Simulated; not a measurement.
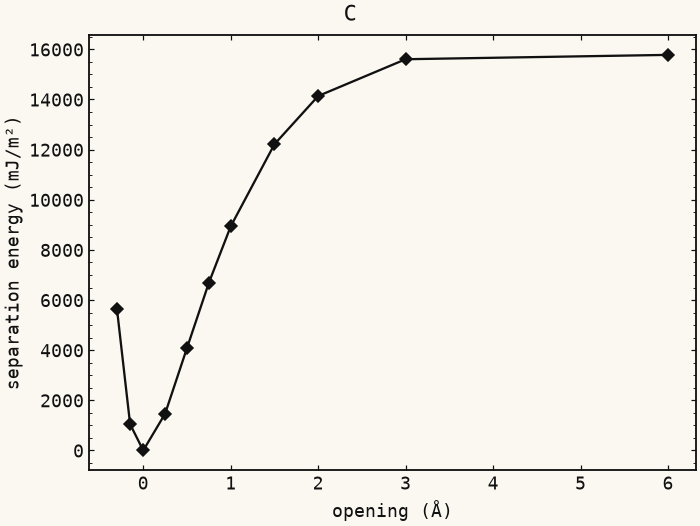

Plotted: separation energy against opening for C, space group P6_3/mmc (No. 194).

The given structure:
```yaml
crystal:
  lattice:
    - [-2.50984, 0.00000, 0.00000]
    - [-1.25492, -2.17358, 0.00000]
    - [0.00000, 0.00000, 16.56065]
  atoms:
    - { symbol: C, position: [0.00000, 0.00000, 0.67147] }
    - { symbol: C, position: [0.00000, 0.00000, 0.17147] }
    - { symbol: C, position: [0.00000, 0.00000, 0.92147] }
    - { symbol: C, position: [0.00000, 0.00000, 0.42147] }
    - { symbol: C, position: [0.00000, 0.00000, 0.82853] }
    - { symbol: C, position: [0.00000, 0.00000, 0.32853] }
    - { symbol: C, position: [0.00000, 0.00000, 0.07853] }
    - { symbol: C, position: [0.00000, 0.00000, 0.57853] }
    - { symbol: C, position: [0.33333, 0.33333, 0.70275] }
    - { symbol: C, position: [0.33333, 0.33333, 0.20275] }
    - { symbol: C, position: [0.66667, 0.66667, 0.95275] }
    - { symbol: C, position: [0.66667, 0.66667, 0.45275] }
    - { symbol: C, position: [0.33333, 0.33333, 0.79725] }
    - { symbol: C, position: [0.33333, 0.33333, 0.29725] }
    - { symbol: C, position: [0.66667, 0.66667, 0.04725] }
    - { symbol: C, position: [0.66667, 0.66667, 0.54725] }
```

Method: rigid opening of a crystal across a plane by lengthening cell vector c along the normal, one cut a cell, unrelaxed, by plane-wave density functional theory with PAW datasets, free energies less that of the undisturbed cell; scalar-relativistic. Level: r2SCAN, no spin polarisation.

- wave cutoff: 500 eV
- k mesh: 10×10×2
- occupations: Gaussian
- smearing width: 0.05 eV
- k shift: (0, 0, 0) (mesh steps)
- start: relaxed
- height of the cut: 0 (fraction of cell vector c)

From this curve and the settings, what does the calculation give for the traction and gap on the k mesh at the same points?

The traction goes from −492 GPa at opening −0.30 Å to 0 GPa at 6.00 Å, not monotonically, with a high of 108 GPa at 0.50 Å. The gap on the k mesh is zero at opening 3.00 Å and 6.00 Å and open elsewhere, at most 4.799 eV at 0.00 Å.

```
opening (Å)  traction (GPa)  gap on the k mesh (eV)
      -0.30            -492                   3.861
      -0.15            -159                   4.489
       0.00               0                   4.799
       0.25              95                   4.729
       0.50             108                   3.509
       0.75              98                   2.343
       1.00              82                   1.557
       1.50              50                   0.644
       2.00              28                   0.162
       3.00               5                   0.000
       6.00               0                   0.000
```

Note: gap closes along the scan on a mesh chosen for the insulator.

Time and hardware: 11 of the runs behind this (r2SCAN single point; inputs of 16 atoms) took 4.5 to 21 s of wall time each (median 11 s), on 2 threads of virtual AMD Turin (Zen 5). Launch command: `dft run input.yaml --threads 2 --pin off --max-ram 5120MiB --backend cpu --events-out ev --progress --plain --runs-dir out`. The hosts were shared, so the times are rough. The program was a development build.
